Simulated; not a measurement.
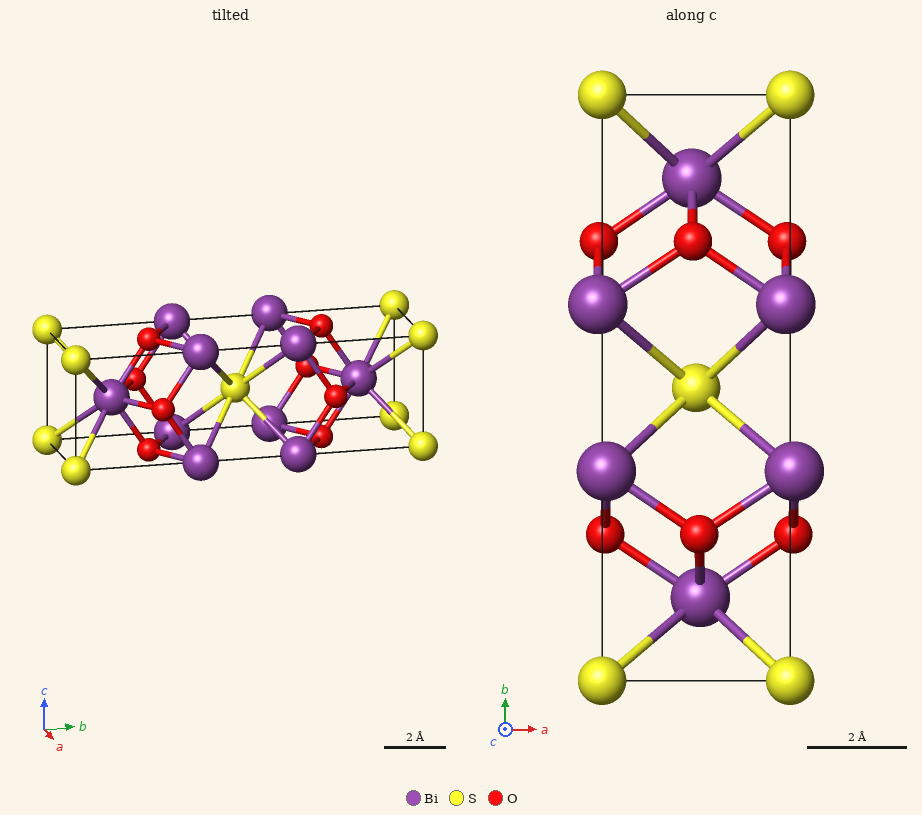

Structure drawing (ball-and-stick), viewed slightly off an axis and along the c axis. The conventional unit cell is drawn as a box. Cell: a = 3.82 Å, b = 11.91 Å, c = 3.82 Å, α = 90.00°, β = 90.00°, γ = 90.00°.

The structure was taken from a structure listed in the Materials Project. Earlier steps of the study, as a rule a relaxation of our own, may have changed the cell and positions, so they can lie some per cent off the listed ones. A calculation with the program used it as input.

**What can be read from this drawing?**

The formula is Bi2SO2. Its lattice is primitive orthorhombic, its space group Pnnm (No. 58). In the cell are 4 Bi, 2 S, 4 O, which makes 2 formula units. With all contacts inside bonding distance counted, the coordination numbers are Bi 8, S 8 and O 4.

The calculation: DFT PBEsol, scalar-relativistic, plane waves, PAW, with 420 eV cutoff, an 8×4×8 mesh of k-points, Gaussian smearing of 0.02 eV, no spin polarisation.

**Is it conducting or gapped at this level?**

A semiconductor at this level, with a gap of 0.76 eV, indirect.

**How are the electrons shared out in a Bader analysis?**

Bi +1.69 e; S -1.05 e; O -1.16 e.

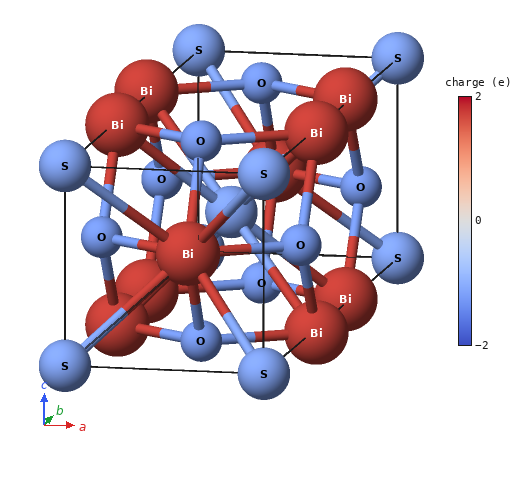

The atoms coloured by those charges. The run's cell of 10 atoms is drawn.

**Has the structure come to rest?**

Yes. All forces vanish to within 0.01 eV/Å. The pressure is 0.0 GPa, close to zero.

Cost: a run of the PBEsol single point behind this (10 atoms in its input) took 69 s (wall time) on 2 threads of AMD EPYC 9R45 (Zen 5), with a peak memory of 1.6 GiB. Launch command: `dft run input.yaml --threads 2 --pin off --max-ram 5120MiB --backend cpu --events-out ev --progress --plain --runs-dir out`. The host was shared with other jobs. The program was a development build.
